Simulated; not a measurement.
A series of calculations on MgO

## 1. Relaxation

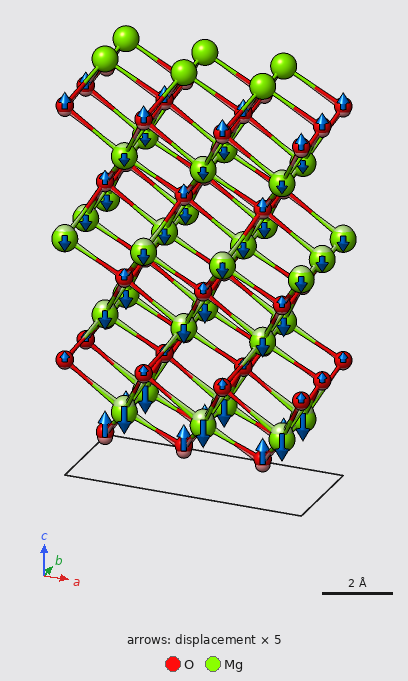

This is a relaxation of a slab of composition MgO (cut from the Fm-3m phase). The starting structure is drawn faded, the final one solid; blue arrows show the displacements, magnified 5 times.

A ball-and-stick model of the 3 × 2 repeat of the cell, outlined in the plane, without the vacuum, seen slightly off an axis.

Case: (1 1 1) slab, atoms relaxed. The slab is the (1 1 1) face of MgO.

All numbers below come from an electronic-structure code, DFT PBE, scalar-relativistic, plane waves, PAW. Settings: plane-wave cutoff 420 eV; k-point mesh 9 × 9 × 1; occupations gaussian; smearing width 0.05 eV; no spin polarisation; dipole correction; atoms relaxed in a fixed cell; force threshold 0.02 eV/Å; at most 60 steps.

### What happened in the run?

The atom that moves furthest relative to the structure's centre is a Mg atom (0.17 Å along the normal (−c)). By element the largest moves are Mg 0.17 Å, O 0.16 Å. The cell stays as it was. Near-neighbour distances that change, for instance: Mg–O 2.127 → 1.958 Å, Mg–O 2.127 → 2.267 Å, Mg–O 2.127 → 2.237 Å, Mg–O 2.127 → 2.029 Å. Among the angles between lasting bonds that change: O–Mg–O 180.0° → 167.5°, Mg–O–Mg 90.0° → 100.3°, O–Mg–O 90.0° → 100.3°. Over 7 geometry steps the energy falls by 0.397 eV per cell of the calculation. The largest force component goes from 1.4 to 0.0085 eV/Å. Cost: 5.8 min on 1 thread of Intel(R) Xeon(R) Processor @ 2.50GHz (Skylake/Cascade Lake) (shared host), peak memory 0.46 GiB.

## 2. Scan

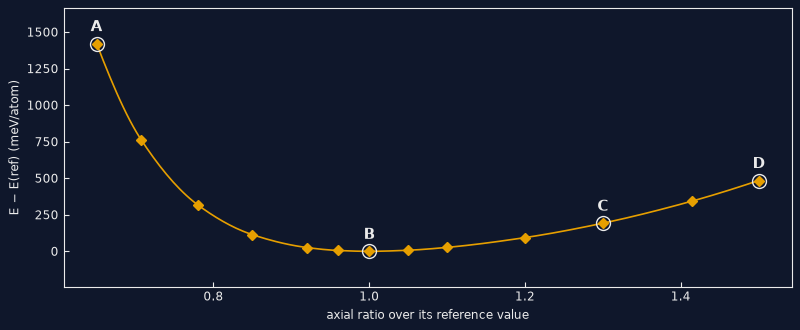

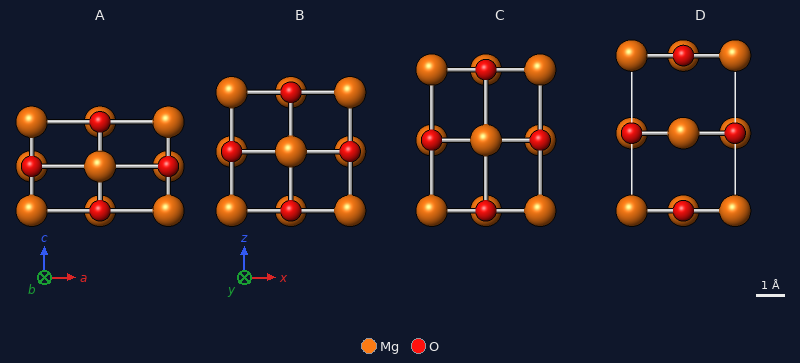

A scan of solid MgO (Fm-3m): the ratio of the cell's length along z to its lengths across, counted as 1 for the reference, is changed at fixed volume (a tetragonal or Bain path), with the atoms kept at their fractional coordinates. x, y and z are the Cartesian axes of the input. The lettered frames are marked on the plot. A ball-and-stick model of the conventional cell (4 times the calculation's cell), seen along the b axis. Lengths and directions refer to the drawn axes.

The calculation used DFT r2SCAN, scalar-relativistic, plane waves, PAW. Settings: plane-wave cutoff 500 eV; k-point mesh 10 × 10 × 10; occupations gaussian; smearing width 0.05 eV; no spin polarisation. Energies (free energies at the smearing named) are counted from the cell as listed in its source, which wasn't relaxed.

What does the scan show?

Answer. Of the computed points the lowest is at the relative ratio 1.00, 0 meV/atom. At the ends of the scan the energy is 1421 meV/atom (0.65) and 485 meV/atom (1.50). The unrelaxed reference is under a pressure of −7.1 GPa. The distortion takes the space group from Fm-3m to I4/mmm. At the relative ratio 1.50 the cell of the drawing goes a 4.270 → 3.730 Å, b 4.270 → 3.730 Å, c 4.270 → 5.596 Å.

The computed points:

| axial ratio over its reference value | E − E(ref) (meV/atom) |
| --- | --- |
| 0.650 | 1421 |
| 0.707 | 765 |
| 0.780 | 317 |
| 0.850 | 114 |
| 0.920 | 26 |
| 0.960 | 6 |
| 1.000 | 0 |
| 1.050 | 7 |
| 1.100 | 27 |
| 1.200 | 94 |
| 1.300 | 193 |
| 1.414 | 343 |
| 1.500 | 485 |

## 3. Scan

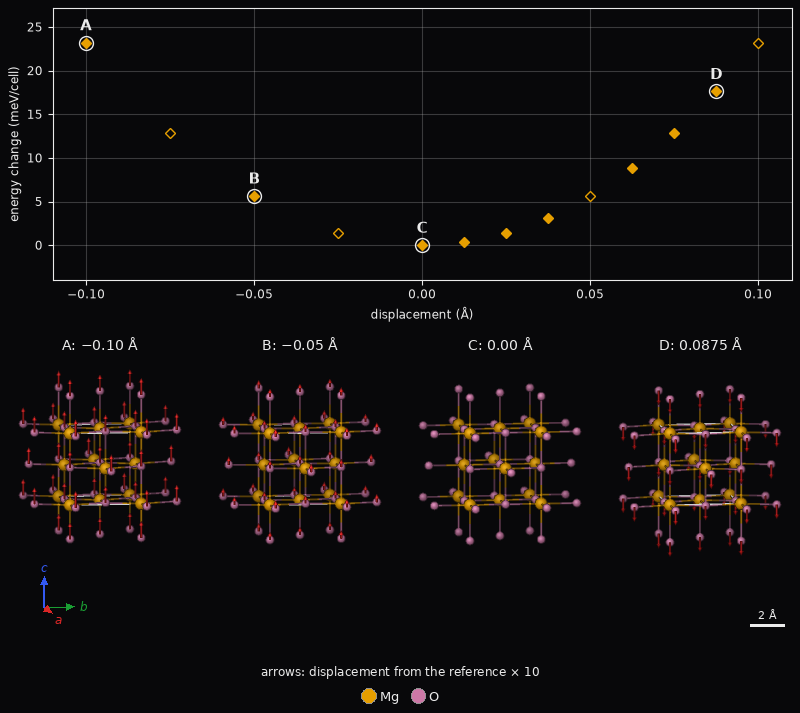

Energy scan for solid MgO (Fm-3m), in which the whole O sublattice is shifted rigidly, towards the nearest copy of atom 1 (Mg) at 2.135 Å, all else fixed. The lettered frames are marked on the plot. Hollow markers are points alike by symmetry, not computed again. Style: ball-and-stick. Shown: the conventional cell (4 times the calculation's cell), along the a axis, with a slight tilt. Red arrows: displacements from the reference. Lengths and directions refer to the drawn axes.

All numbers below come from an electronic-structure code, DFT r2SCAN, scalar-relativistic, plane waves, PAW. (plane-wave cutoff 500 eV; k-point mesh 10 × 10 × 10; occupations gaussian; smearing width 0.05 eV; no spin polarisation). Energies (free energies at the smearing named) are counted from the cell as listed in its source, which wasn't relaxed.

Question: What does the scan show?

Answer: The lowest computed point lies at the displacement 0.00 Å (0.0 meV/cell). The end points stand at 23.2 meV/cell (−0.10 Å) and 23.2 meV/cell (0.10 Å). A fit over the points gives a curvature at zero of about 4.5 eV/Å² per cell. The well is symmetric. At the highest point the shortest interatomic distance is 2.04 Å, against 2.13 Å in the reference. The distortion takes the space group from Fm-3m to I4mm.
